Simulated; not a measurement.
System: CdAg.

The calculation's input:

```
crystal:
  lattice:
    - [3.0716792037, 0.0, 0.0]
    - [0.0, 3.0716792037, 0.0]
    - [0.0, 0.0, 3.0716792037]
  atoms:
    - { symbol: Cd, position: [0.5, 0.5, 0.5] }
    - { symbol: Ag, position: [0.0, 0.0, 0.0] }
basis:
  ecutwfc: 500
kpoints:
  mp_grid: { grid: [14, 14, 14] }
hamiltonian:
  xc: r2scan
scf:
  occupations: { method: gaussian, width: 0.1 }
output:
  forces: true
  stress: true
  eigenvalues: true
  write_density: true
  write_potential: true
  elf: true
  volumetric_format: npy
relax:
  adjacent_minimum: "off"
  f_tol: 0.008
  max_steps: 50
  cell: { stress_tol: 0.08, p_target: 50.0 }
```

Launched as:

```sh
dft run input.yaml --threads 1 --pin off --max-ram 2560MiB --backend cpu --events-out ev --progress --plain --runs-dir out
```

Below, planes, directions and counts refer to the conventional cell (a = 3.06 Å, b = 3.06 Å, c = 3.06 Å, α = 90.00°, β = 90.00°, γ = 90.00°).

The fields are those of the run's last geometry, not of the input's.

Space group Pm-3m; computed pressure about 50 GPa in this cell; computed without spin polarisation.

All numbers below come from DFT r2SCAN, scalar-relativistic, plane waves, PAW.

What can the converged valence pseudo-density and electron localisation function tell about the bonding?

Answer. Cd–Ag (2.65 Å): ρ at the midpoint is about 0.33 e/Å³; the ELF is about 0.20 at the midpoint: no localised pair shows between them.

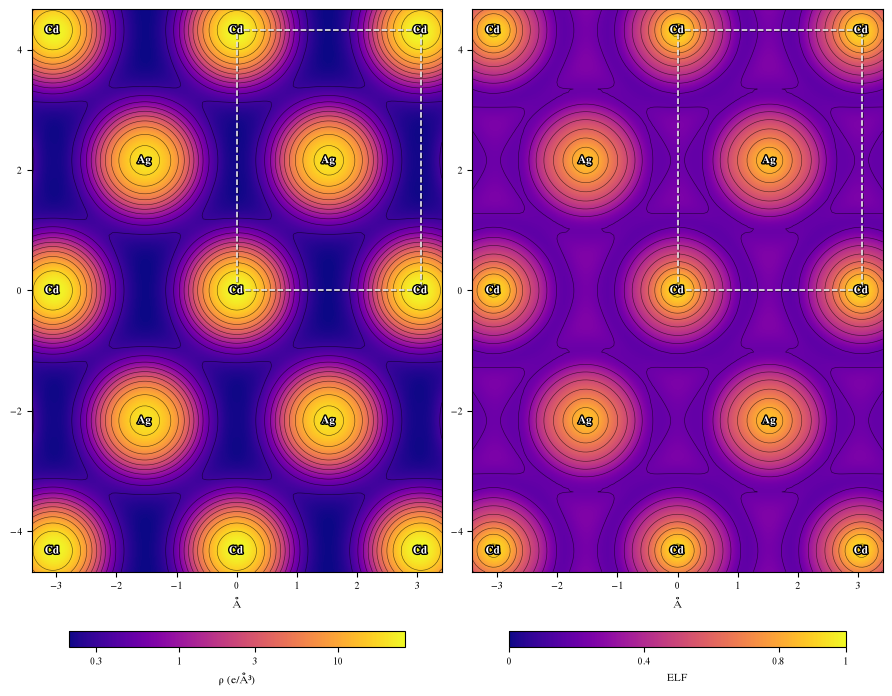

Computed valence pseudo-density and electron localisation function on the (11̄0) plane of the conventional cell, in this order. 

Core electrons are frozen (PAW), and the valence fields are smoothed inside the atomic spheres.

The run behind this (2 atoms in its input) took 55 s of wall time on one thread of Arm Neoverse V1, with a peak memory of 0.45 GiB. The host was shared, and the program was a development build.
